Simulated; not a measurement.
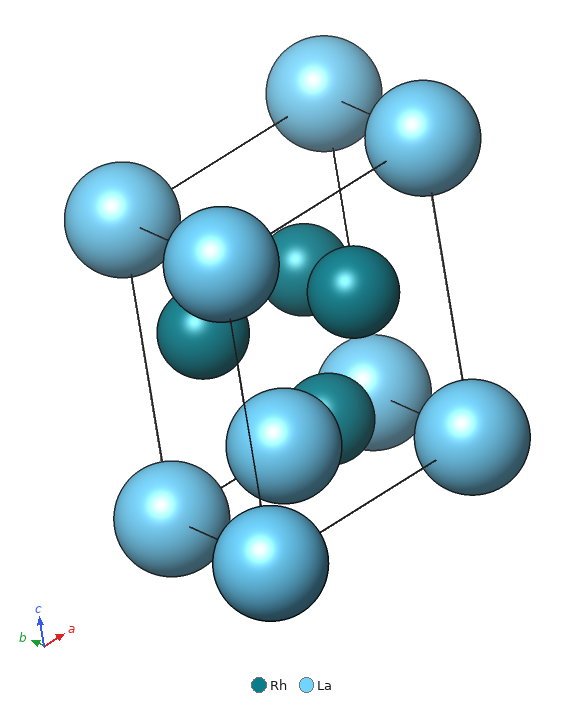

A spheres-only rendering, viewed slightly off an axis. One simulation cell is outlined, and atoms on its boundary appear in each equivalent place.

```yaml
crystal:
  lattice:
    - [0.00000, 3.78332, 3.78332]
    - [3.78332, 0.00000, 3.78332]
    - [3.78332, 3.78332, 0.00000]
  atoms:
    - { symbol: Rh, position: [0.62500, 0.62500, 0.62500] }
    - { symbol: Rh, position: [0.12500, 0.62500, 0.62500] }
    - { symbol: Rh, position: [0.62500, 0.62500, 0.12500] }
    - { symbol: Rh, position: [0.62500, 0.12500, 0.62500] }
    - { symbol: La, position: [0.00000, 0.00000, 0.00000] }
    - { symbol: La, position: [0.25000, 0.25000, 0.25000] }
```

Method used: unnamed code, DFT, PAW plane waves, PBE. It ran with plane waves up to 420 eV, an 8×8×8 grid in reciprocal space, Fermi-Dirac smearing of 0.04 eV, no spin polarisation.

Q: Give the Bader charge of each element.

A: La +1.26 e; Rh -0.63 e.

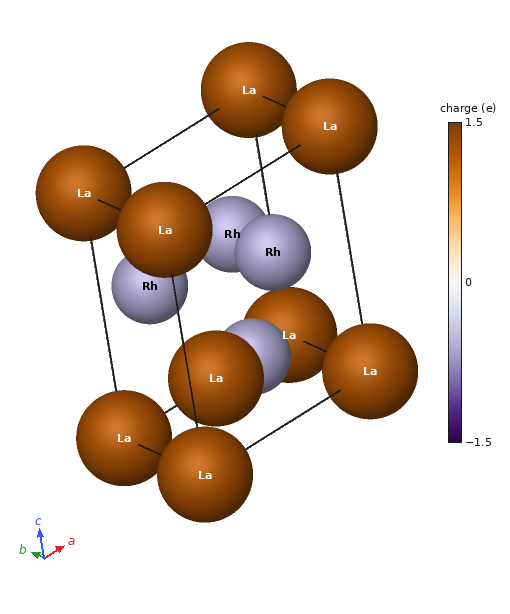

The atoms coloured by those charges.

Note that this is a structure as deposited in the Crystallography Open Database, scaled to 96.9 % of the listed volume, and that it hasn't been relaxed. The program was used for an electronic-structure calculation on it.

At this level of theory the cell isn't at rest (compressed, at 8 GPa), so its distances can differ from those at equilibrium, the more so the softer the solid.

Run time: the run behind this (6 atoms in its input) took 44 s on one thread (processor not recorded). The program was a development build.
